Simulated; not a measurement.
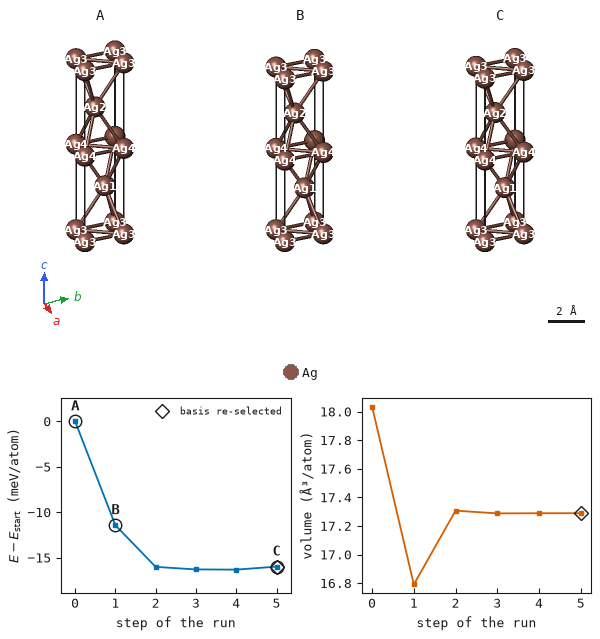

Frames of a relaxation of a crystal of Ag (set up in P6_3/mmc), marked on the history of the run. A ball-and-stick model of the cell of the calculation, seen slightly off an axis.

Phase: dhcp (4H).

Level of theory: DFT, r2SCAN, plane waves (500 eV) with PAW, scalar-relativistic. Set-up: plane-wave cutoff 500 eV; k-point mesh 13 × 13 × 3; occupations fermi dirac; smearing width 0.1 eV; no spin polarisation; cell and atoms relaxed; force threshold 0.01 eV/Å; at most 60 steps.

Describe the path.

Answer. The atoms keep their places relative to the cell (all moves are under 0.005 Å). The volume changes by −4.1 %, with a = b 2.886 → 2.891 Å (+0.2 %), c 10.000 → 9.558 Å (−4.4 %). Some distances before and after: Ag1–Ag3 3.004 → 2.915 Å, Ag1–Ag1 2.886 → 2.891 Å. The space group stays P6_3/mmc (No. 194). The energy falls by 16.0 meV per atom in 4 accepted moves (5 points after the start). All forces vanish by symmetry, so only the cell relaxes. Pressure: −3.53 GPa at the start and −0.02 GPa at the end. The SCF was repeated once at an unchanged geometry on a basis and grid sized afresh for the cell, which shifted the energy by 0.3 meV per atom at most. Energy changes below include the shifts from bases selected anew. From step 0 to 1: volume −6.9 %, energy −11.4 meV per atom. From step 1 to 5: volume +3.0 %, energy −4.6 meV per atom.

```json
{"step": "0", "E − E(0), meV/atom": "0.00", "pressure, GPa": "-3.53", "volume, Å³/atom": "18.035", "note": ""}
{"step": "1", "E − E(0), meV/atom": "-11.42", "pressure, GPa": "3.29", "volume, Å³/atom": "16.792", "note": ""}
{"step": "2", "E − E(0), meV/atom": "-16.00", "pressure, GPa": "-0.09", "volume, Å³/atom": "17.308", "note": ""}
{"step": "3", "E − E(0), meV/atom": "-16.28", "pressure, GPa": "0.01", "volume, Å³/atom": "17.288", "note": ""}
{"step": "4", "E − E(0), meV/atom": "-16.30", "pressure, GPa": "0.00", "volume, Å³/atom": "17.290", "note": ""}
{"step": "5", "E − E(0), meV/atom": "-15.98", "pressure, GPa": "-0.02", "volume, Å³/atom": "17.290", "note": "same geometry, new basis"}
```

The r2SCAN relaxation behind this (4 atoms in its input) took 1.8 min (wall time) on one thread of Intel Xeon Platinum 8259CL (Skylake/Cascade Lake). The command was `dft run input.yaml --threads 1 --pin off --max-ram 3584MiB --backend cpu --events-out ev --progress --plain --runs-dir out`. The host was shared, and the program was a development build.
